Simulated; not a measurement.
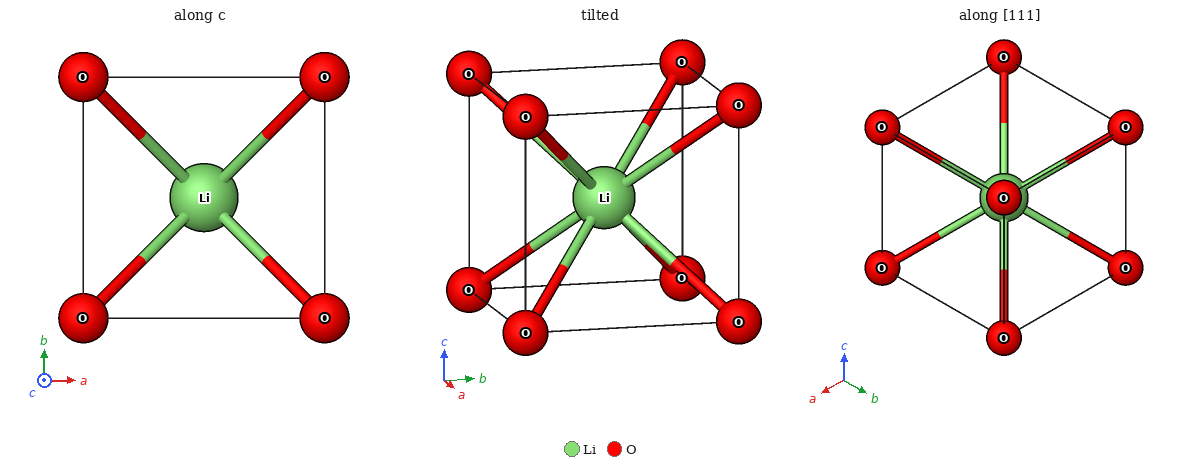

A ball-and-stick rendering, viewed along the c axis, slightly off an axis and along [111]. The wireframe shows the conventional unit cell. Cell: a = 2.538 Å, b = 2.538 Å, c = 2.538 Å, α = 90.00°, β = 90.00°, γ = 90.00°.

What is this?

- Composition: LiO.
- The symmetry is that of Pm-3m (No. 221), on a primitive cubic lattice.
- Prototype: caesium chloride (CsCl, B2) type.
- Atoms per cell: 2 (1 Li, 1 O).
- About every Li there are eight O in a cubic arrangement at about 2.2 Å. Each O has eight Li in a cubic arrangement at about 2.2 Å.
- The bonds build a three-dimensional framework.

The structure was taken from a structure listed in the Materials Project. Earlier steps of the study may have refined or changed the cell and positions. The program was used for an electronic-structure calculation on it.

Time and hardware: the PBE single point behind this (2 atoms in its input) took 5.9 s of wall time on one thread of Arm Neoverse V1, with a peak memory of 0.29 GiB. The host was shared, so the time is rough. The program was a development build.
